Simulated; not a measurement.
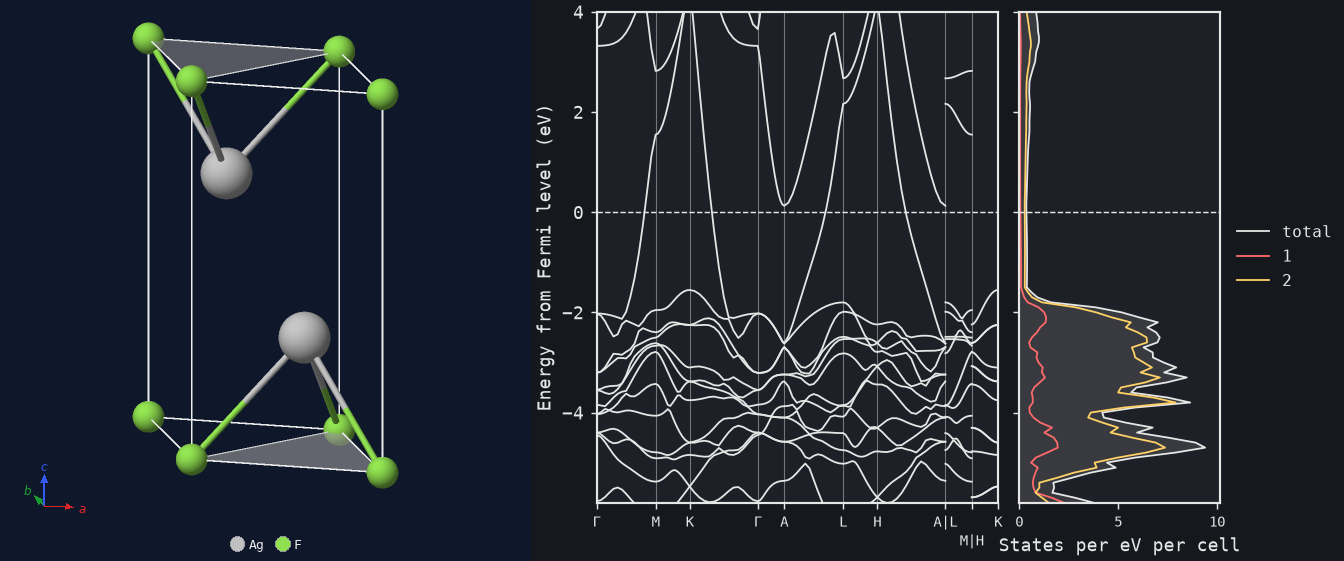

Band structure and density of states, beside the structure. Energies are counted from the Fermi level. The partial curves are projected on Löwdin-orthogonalised atomic shells.

Structure: Ag$_{2}$F, space group P-3m1 (No. 164), 3 atoms in the cell.

Method: DFT PBE+D3(BJ), scalar-relativistic, plane waves, PAW, no spin polarisation, 18×18×8 k mesh.

> Assign each number in the legend. The candidates: Ag, F.

1 is F; 2 is Ag.

> Metal, semiconductor or insulator?

A metal: 1 band crosses the Fermi level along this path.

The electron count is odd and the run has no spin polarisation, so a magnetic state may lie lower.

The PBE+D3(BJ) single point behind this (3 atoms in its input) needed 46 s (wall time) on one thread (processor not recorded). The program was a development build.
